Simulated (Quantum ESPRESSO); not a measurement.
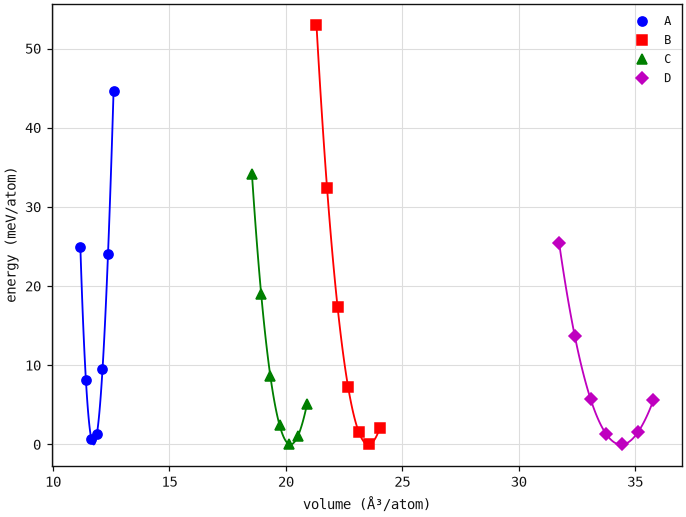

The plot gives the computed energy against volume, with one curve for each compound, for AlAs, MgTe, RuN and ZnS (all in space group F-43m (No. 216)). The labels are replaced by letters.

How it was computed, with Quantum ESPRESSO 7.5: plane-wave DFT, no spin polarisation; energies at scaled volumes of the given cell, shape and fractions fixed, counted from the fit's minimum, third-order Birch-Murnaghan fit. Level: PBE.

occupations Fermi–Dirac; smearing width 0.05 eV; potentials SSSP 1.3 efficiency PBE.

Which letter stands for which compound?

Answer. A: RuN; B: AlAs; C: ZnS; D: MgTe.

Run times: 4 timed runs behind this (PBE equation of state; inputs of 2 atoms) took 1.7 to 4.3 min of wall time each, on one thread of various AMD EPYC, Arm Neoverse and Intel Xeon processors. The hosts were shared, so the times are rough.
